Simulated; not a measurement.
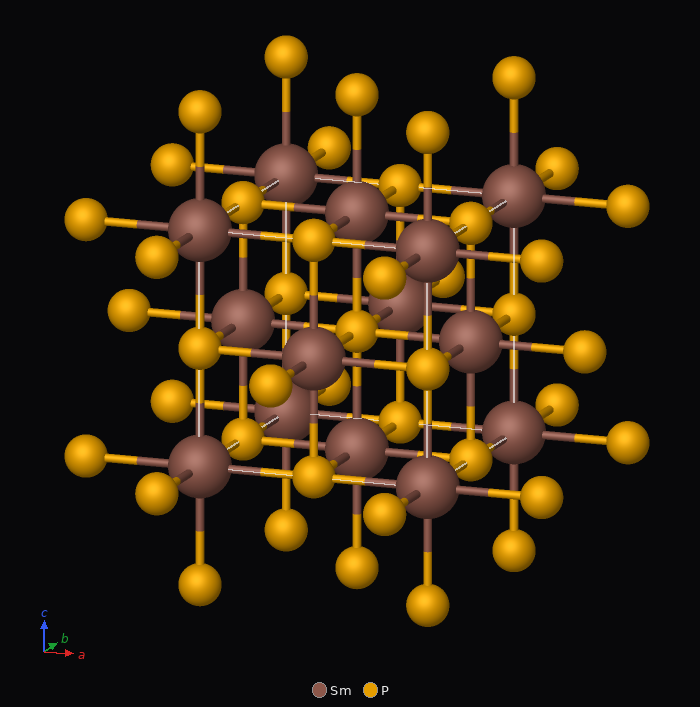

Ball-and-stick representation of a periodic structure, projected slightly off an axis. The lines enclose the conventional unit cell; boundary atoms appear with their images. A few atoms beyond the faces are included.

Cell dimensions are a = 5.60 Å, b = 5.60 Å, c = 5.60 Å, α = 90.00°, β = 90.00°, γ = 90.00°.

A stick is drawn for P–Sm up to 3.53 Å (cut-off distances).

The composition is SmP.

Question: What lattice type does the structure have?

Answer: Face-centred cubic.

Question: Space group?

Answer: Fm-3m (No. 225), with Sm on 4a and P on 4b.

Question: Name the structure type.

Answer: Rock salt (NaCl type).

Question: To which atoms is each Sm bonded?

Answer: Each Sm has six P in an octahedral arrangement at about 2.8 Å.

Question: Does the bonding give isolated units, chains, sheets or a framework?

Answer: The bonds build a three-dimensional framework.

Its origin is a structure as deposited in the Crystallography Open Database. The cell was then strained or its atoms displaced on purpose. An electronic-structure calculation with the program was run on it.

At this level of theory the cell isn't at rest (compressed, at 10 GPa), so its distances can differ from those at equilibrium, the more so the softer the solid.

The run behind this (2 atoms in its input) needed 17 s of wall time on one thread of Intel Xeon Platinum 8375C (Ice Lake), with a peak memory of 0.5 GiB. Launch command: `dft run input.yaml --threads 1 --pin off --max-ram 3072MiB --backend cpu --events-out ev --progress --plain --runs-dir out`. The host was shared with other jobs. The program was a development build.
